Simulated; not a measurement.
Geometry relaxation, with input and output: ZnSe

ZnSe (F-43m, 2 atoms in the cell), computed with DFT PBE, scalar-relativistic, plane waves, PAW, no spin polarisation.

The structure derives from an entry of the Crystallography Open Database. It belongs to a series of runs on one base structure; here: relaxed again at 20 GPa on a finer mesh. Figures and captions count atoms from 1; the log counts them from 0 in places.

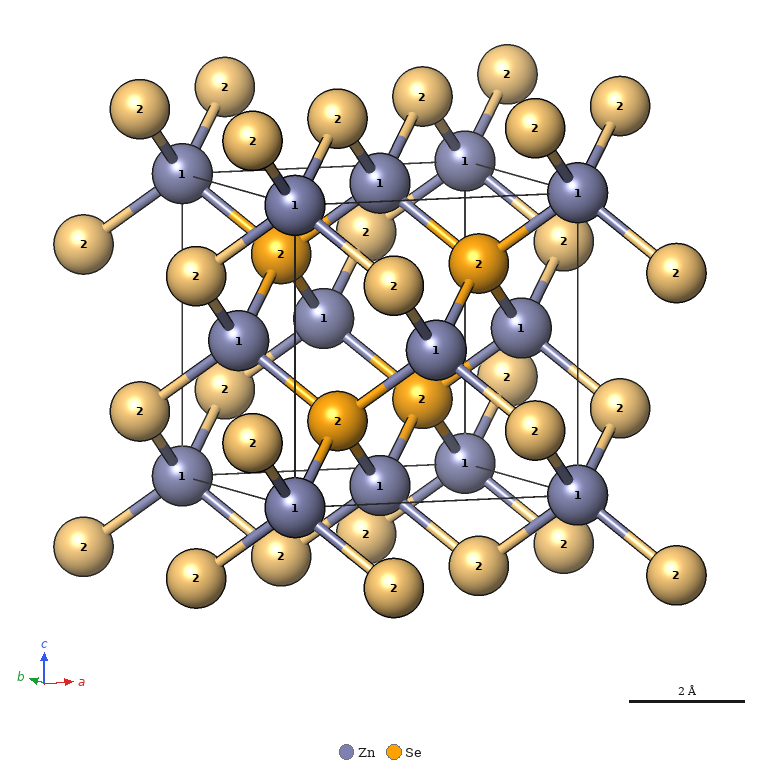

Fig. 1: The structure as given in the input (ball-and-stick view of the cell 4 times as large as that of the calculation, set on its symmetry axes, seen slightly off an axis; neighbours outside the cell are drawn fainter; atoms are numbered from 1 in the order of the input).

Results in brief

| quantity | value |
| --- | --- |
| outcome | converged |
| space group (tolerance 0.01 Å) | F-43m (216) |
| electrons treated | 28 |
| free energy | −8789.0688 eV |
| Fermi energy | 9.548 eV |
| gap on the k-point mesh | 2.06 eV |
| pressure | 20.00 GPa |
| final volume | 37.95 Å³ |
| largest force (length of the vector) at the end | under 0.001 eV/Å |
| final cell | a = 3.772 Å, b = 3.772 Å, c = 3.772 Å, α = 60.00°, β = 60.00°, γ = 60.00° |
| hardware | 1 thread of Intel Xeon @ 2.50GHz (Skylake/Cascade Lake), 189 GiB of memory available, shared host |
| wall time | 15 s |
| peak memory | 0.37 GiB |

Notes

The cell was relaxed to the target pressure of the input; what is minimised is then the enthalpy E + pV.

Input
```yaml
crystal:
  lattice:
    - [0.0, 2.6671694443, 2.6671694443]
    - [2.6671694443, 0.0, 2.6671694443]
    - [2.6671694443, 2.6671694443, 0.0]
  atoms:
    - { symbol: Zn, position: [0.0, 0.0, 0.0] }
    - { symbol: Se, position: [0.75, 0.75, 0.75] }
basis:
  ecutwfc: 420
kpoints:
  mp_grid: { grid: [10, 10, 10] }
hamiltonian:
  xc: pbe
scf:
  occupations: { method: fixed }
output:
  forces: true
  stress: true
  eigenvalues: true
  write_density: true
  write_potential: true
  elf: true
  volumetric_format: npy
relax:
  adjacent_minimum: "off"
  f_tol: 0.001
  max_steps: 60
  cell: { stress_tol: 0.02, p_target: 20.0 }
```

Run as:
```bash
dft run input.yaml --threads 1 --pin off --max-ram 3072MiB --backend cpu --events-out ev --progress --plain --runs-dir out
```

The program's output
```
Engine: dft, x86_64-unknown-linux-gnu
Pseudopotentials: kind: paw
Pseudopotential: Zn, paw, valence charge 12, recommended cutoff 420 eV (normal), Zn.paw
Pseudopotential: Se, paw, valence charge 16, recommended cutoff 420 eV (normal), Se.paw
Functional definition: PBE
  parameter kappa = 0.804
  parameter beta = 0.06672455060314922
  exchange = pbe_x(kappa = kappa, mu = beta*pi^2/3)
  correlation = pbe_c(beta = beta)
Crystal: 2 atoms, lattice volume = 37.947 Å³
Basis set: ecut = 420 eV, 725 PW (Γ), exchange–correlation on 54×54×54 points (8 copies of the dense FFT grid, shifted against one another)
Bands: 18, of which v1, the nominal top of the filled ones, is band 14 counted from 1 (13 counted from 0)
Symmetry: 24 space group operations
Space group: F-43m (ITA 216), of the structure as read, at distance tolerance 3.4e-5 Å
k-points: 47 of 1000 (time reversal used)
Non-local potential: Zn, projectors of the file, l = 0: 2, l = 1: 2, l = 2: 3, l = 3: 1
Non-local potential: Se, projectors of the file, l = 0: 2, l = 1: 2, l = 2: 3, l = 3: 1
PAW form: soft (Blöchl's): semilocal exchange-correlation on the pseudo side does not see the compensation charge
PAW one-centre angular grid: Zn, 590 points (default); XC on 64 Gauss nodes
PAW one-centre angular grid: Se, 590 points (default); XC on 64 Gauss nodes
Initial density: superposition of atomic densities (neutral atoms: chi_scale 0, normalization atom), corrected by the library's trained network
Initial wavefunctions: pseudopotential atomic-orbital guess
Functional: x = pbe(κ = 0.804, μ = 0.2195149727645171), c = pbe(β = 0.06672455060314922)
SCF iter   1: F=—  HF=-8789.068881 eV  |F-HF|=—  |Δ(HF+E_count)|=         —  Δρ=6.82e-4  dr2=1.27e-4  ethr=1.77e-3  ⟨swp⟩=4.9  Hψ=3899  notcnv=0  defer=81
preconditioner: auto → none  [insulator: Δε(μ)=2.058 eV  Ē_g=12.910 eV  n_scr=14 (ndim 8)  ℏωp=25.6 eV  f_vac=0.065  ε∞_Penn≈4.9]
SCF iter   2: F=—  HF=-8789.068790 eV  |F-HF|=—  |Δ(HF+E_count)|=   9.04e-5  Δρ=3.15e-4  dr2=2.71e-5  ethr=4.53e-7  ⟨swp⟩=2.0  Hψ=1958  notcnv=0  defer=83
SCF iter   3: F=—  HF=-8789.068815 eV  |F-HF|=—  |Δ(HF+E_count)|=   2.50e-5  Δρ=1.07e-4  dr2=4.16e-6  ethr=9.68e-8  ⟨swp⟩=2.0  Hψ=1603  notcnv=0  defer=88
SCF iter   4: F=—  HF=-8789.068813 eV  |F-HF|=—  |Δ(HF+E_count)|=   2.89e-6  Δρ=4.36e-5  dr2=3.20e-7  ethr=1.49e-8  ⟨swp⟩=2.0  Hψ=1504  notcnv=0  defer=83
iter 5 did not close the SCF: its close was put off for the readings that it lacked (scf_convergence_deferred on its scf_iter line)
SCF iter   5: F=-8789.068814 eV  HF=-8789.068814 eV  |F-HF|=1.94e-8  |Δ(HF+E_count)|=   1.06e-6  Δρ=1.28e-5  dr2=3.58e-8  ethr=1.14e-9  ⟨swp⟩=2.0  Hψ=1504  notcnv=0  defer=83
SCF iter   6: F=-8789.068814 eV  HF=-8789.068814 eV  |F-HF|=5.79e-8  |Δ(HF+E_count)|=   2.32e-8  Δρ=1.13e-5  dr2=3.13e-8  ethr=1.28e-10  ⟨swp⟩=8.5  Hψ=6004  notcnv=0
SCF 1 converged in 6 iterations: F = -8789.068814 eV  dr2 = 3.13e-8
  greatest PAW one-centre occupation: 1.000 electrons in one spin orbital (limit 2), on the Se atom at site 1 (counted from 0), in its partial waves of l = 2
relax step   1: F+E_penalty+E_count = -8789.06881362 eV  Δ(F+E_penalty+E_count) = +0.000e0 eV  max|allowed force component| = 1.619e-16 eV/Å  Δτ_max = 0.0000 Å  P = +19.995 GPa  Ω = 37.947 Å³  (6 SCF iters, dr2 threshold 1.00e-7 eV, accepted)
Initial density: handed on by an earlier stage of this run
Initial wavefunctions: pseudopotential atomic-orbital guess (no wavefunctions were taken with the density)
iter 1 solved again at ethr=3.00e-8 eV; its pass at ethr=3.10e-3 eV (dr2=8.41e-6 eV) is discarded
SCF iter   1: F=—  HF=-8789.068802 eV  |F-HF|=—  |Δ(HF+E_count)|=         —  Δρ=1.12e-5  dr2=3.15e-8  ethr=3.00e-8  ⟨swp⟩=2.9  Hψ=6072  notcnv=0  defer=82
preconditioner: auto → none  [insulator: Δε(μ)=2.063 eV  Ē_g=12.913 eV  n_scr=14 (ndim 8)  ℏωp=25.6 eV  f_vac=0.064  ε∞_Penn≈4.9]
SCF iter   2: F=—  HF=-8789.068814 eV  |F-HF|=—  |Δ(HF+E_count)|=   1.16e-5  Δρ=9.03e-6  dr2=1.93e-8  ethr=1.12e-10  ⟨swp⟩=2.1  Hψ=1450  notcnv=0  defer=58
SCF iter   3: F=—  HF=-8789.068814 eV  |F-HF|=—  |Δ(HF+E_count)|=   8.87e-9  Δρ=8.95e-7  dr2=1.58e-10  ethr=6.89e-11  ⟨swp⟩=2.0  Hψ=1222  notcnv=0  defer=58
SCF iter   4: F=—  HF=-8789.068814 eV  |F-HF|=—  |Δ(HF+E_count)|=  6.08e-10  Δρ=1.75e-7  dr2=9.45e-12  ethr=1.00e-12  ⟨swp⟩=2.0  Hψ=1504  notcnv=0  defer=58
SCF iter   5: F=—  HF=-8789.068814 eV  |F-HF|=—  |Δ(HF+E_count)|=  1.46e-11  Δρ=9.08e-8  dr2=1.81e-12  ethr=1.00e-12  ⟨swp⟩=7.8  Hψ=4570  notcnv=0
SCF iter   6: F=-8789.068814 eV  HF=-8789.068814 eV  |F-HF|=1.82e-12  |Δ(HF+E_count)|=  1.82e-12  Δρ=2.91e-8  dr2=2.22e-13  ethr=1.00e-12  ⟨swp⟩=5.2  Hψ=3384  notcnv=0
SCF 2 converged in 6 iterations: F = -8789.068814 eV  dr2 = 2.22e-13
relax step   2: F+E_penalty+E_count = -8789.06881366 eV  Δ(F+E_penalty+E_count) = -4.284e-8 eV  max|allowed force component| = 1.573e-16 eV/Å  Δτ_max = 0.0000 Å  P = +19.995 GPa  Ω = 37.947 Å³  stress off target by 4.67e-3 GPa  SCF on the basis re-selected at this cell (its energy is not comparable with the rows above)  (6 SCF iters)
```

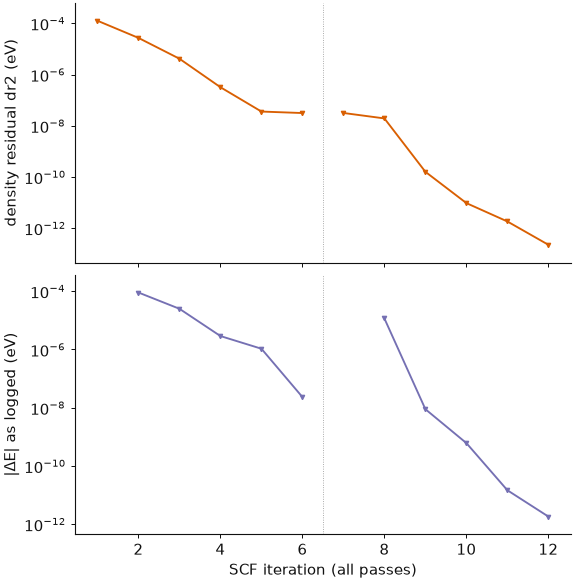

Fig. 2: Convergence of the self-consistent field: density residual dr2 and size of the energy change against the SCF iteration. The dotted lines part the SCF passes of the relaxation: geometry steps, rejected trials and re-solves on a re-selected basis. The passes take 6 and 6 iterations.

```
basis re-selected at this cell: Δ(F+E_penalty+E_count) = -4.284e-8 eV, ΔP = +0.000 GPa vs the last step (what re-selecting the basis moved, of the pressure what is left beyond the Pulay correction that the steps carried, after the strain that the cell walked since its last selection, with what the two solves' SCF thresholds leave and, on support functions, any second-order correction that the steps lacked; it is no measure of the basis error at this ecutwfc). This SCF's stress stands 4.67e-3 GPa from its target on what of the cell is left free (relax.cell.stress_tol is 2.00e-2 GPa) and its largest allowed force component is 1.57e-16 eV/Å (relax.f_tol is 1.00e-3 eV/Å): within both
SCF converged after 6 iterations
Free energy (F): -8789.068814 eV
Harris-Foulkes:  -8789.068814 eV  (|F-HF|=1.82e-12)
Internal energy: -8789.068814 eV  (E = F + TS)
E sigma→0 (E₀):  -8789.068814 eV
Fermi energy:    9.547903 eV
--- Per-component energies (eV) ---
  E_band       = -321.610351
  E_kinetic    = 255.246606
  E_local      = -4111.435754  (includes V_loc(G=0)·N_el)
  E_nonlocal   = 16.379710
  E_hartree    = 1922.716226
  E_xc         = -244.479982
  E_vxc        = -154.260804  (∫ρ·V_xc dr)
  E_paw        = -3736.561717  (= ΣΔE_a)
  E_vpaw       = -172.971521  (= ΣTr[D̂ρ^β])
  E_aug_tail   = -0.001025  (compensation charges beyond the density's cutoff)
  E_ewald      = -2890.932877
  E_smearing   = -0.000000  (= −TS)
  E_closure    = 0.000000  (closes the sum)
  Σ components = -8789.068814   (vs F -8789.068814, Δ=0.00e0)
--- Forces (eV/Å), atoms counted from 1 ---
  atom   1  Zn    -0.00000000     0.00000000    -0.00000000
  atom   2  Se     0.00000000    -0.00000000    -0.00000000
  max |Σ_I F_I| component: 1.67e-16 eV/Å
--- Stress (GPa, compression-positive) ---
       19.995335      -0.000000      -0.000000
       -0.000000      19.995335       0.000000
       -0.000000       0.000000      19.995335
  P = ⅓ Tr σ = 19.9953 GPa (199.953 kbar)
--- Band table (eV; the first three rows and the last of 47) ---
  k-point 0: bands = ["-37.7671", "-37.7671", "-37.7671", "-37.7585", "-37.7585", "-5.0714", "2.1727", "2.1727", "2.1727", "2.7334", "2.7334", "9.5479", "9.5479", "9.5479", "11.6110", "15.2397", "15.2397", "15.2397"]
  k-point 1: bands = ["-37.7671", "-37.7670", "-37.7670", "-37.7585", "-37.7585", "-4.9813", "2.1670", "2.1881", "2.1881", "2.7314", "2.7314", "8.4980", "9.4066", "9.4066", "12.3292", "15.2732", "15.4591", "15.4591"]
  k-point 2: bands = ["-37.7671", "-37.7669", "-37.7669", "-37.7584", "-37.7584", "-4.7307", "2.1688", "2.2259", "2.2259", "2.7299", "2.7299", "6.8202", "9.0768", "9.0768", "12.7731", "15.8766", "15.8766", "16.0012"]
  k-point 46: bands = ["-37.7671", "-37.7667", "-37.7662", "-37.7585", "-37.7581", "-3.5273", "2.2552", "2.4971", "2.6078", "2.7215", "3.1844", "3.9086", "5.9732", "6.0255", "14.4272", "15.2720", "17.5588", "17.9218"]
--- Relaxed structure (1 steps of the walk, 1 accepted, 1 SCFs on fresh bases) ---
  F+E_penalty+E_count = -8789.06881366 eV   max|allowed force component| = 1.573e-16 eV/Å   (the final SCF, on the basis selected at the relaxed cell)
  cell:  # Å, volume = 37.9474 Å³
    - [0.0, 2.6671694443, 2.6671694443]
    - [2.6671694443, 0.0, 2.6671694443]
    - [2.6671694443, 2.6671694443, 0.0]
  atoms:
    - { symbol: Zn, position: [0.0, 0.0, 0.0] }
    - { symbol: Se, position: [0.7499999999999999, 0.7499999999999999, 0.7499999999999999] }
```

Trajectory as extended XYZ (Å, eV, eV/Å), 2 frames, from step=1 to step=2
```
2
Lattice="0.0000 2.6672 2.6672 2.6672 0.0000 2.6672 2.6672 2.6672 0.0000" Properties=species:S:1:pos:R:3:forces:R:3 step=1 energy=-8789.06881 pressure_GPa=19.99
Zn    0.0000    0.0000    0.0000    0.0000   0.0000   0.0000
Se    4.0008    4.0008    4.0008    0.0000   0.0000   0.0000
2
Lattice="0.0000 2.6672 2.6672 2.6672 0.0000 2.6672 2.6672 2.6672 0.0000" Properties=species:S:1:pos:R:3:forces:R:3 step=2 energy=-8789.06881 pressure_GPa=20.00
Zn    0.0000    0.0000    0.0000    0.0000   0.0000   0.0000
Se    4.0008    4.0008    4.0008    0.0000   0.0000   0.0000
```

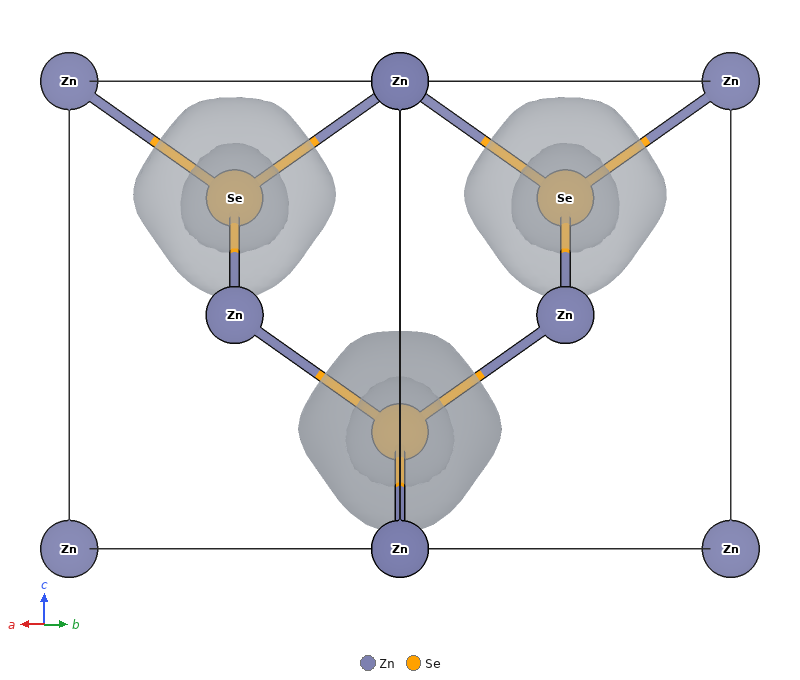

Fig. 3: Isosurface of the ELF at 0.7 (grey), seen along [110]. Only the valence region is drawn (cores and ρ < 0.01 e/Å³ removed). Sticks mark near contacts. The outline is the cell set on symmetry axes. Profiles from the grid: Zn–Se (2.31 Å): the ELF is about 0.60 at the midpoint. In a PAW calculation such maps are meaningful between the atoms, not at the nuclei.

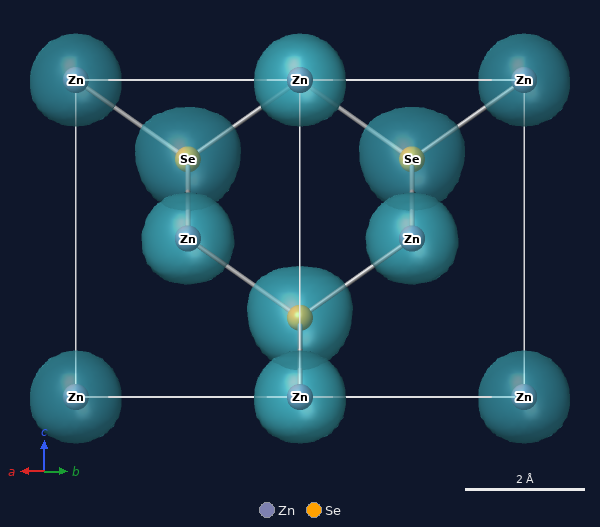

Fig. 4: Isosurface of the valence electron density at 0.8 e/Å³ (cyan), seen along [110]. Sticks mark near contacts. The outline is the cell set on symmetry axes. At this value the density breaks into separate islands; it holds about 75 % of the electrons treated as valence. It is pinched off along the Zn–Se (2.31 Å) contacts. On the grid the lowest density along these lines, outside the cores, is 0.55 e/Å³ (Zn–Se, 2.31 Å).

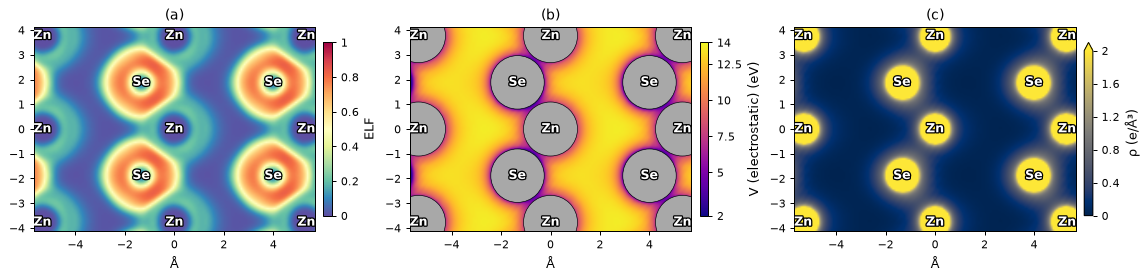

Fig. 5: (a) electron localisation function; (b) electrostatic potential energy of an electron; (c) valence charge density (pseudo) on the (110) plane of the conventional cell. Grey discs, where drawn, cover atomic cores. Atoms in the plane: Zn and Se. Zn–Se (2.31 Å): ρ at the midpoint is about 0.59 e/Å³; the ELF is about 0.60 at the midpoint. Away from the nuclei the density in this plane falls to 0.02 e/Å³ at its lowest. Outside the cores the potential energy rises away from the atoms and is highest about 2.3 Å from the nearest atoms; outside the discs it spans about 11 eV, and its zero is arbitrary.
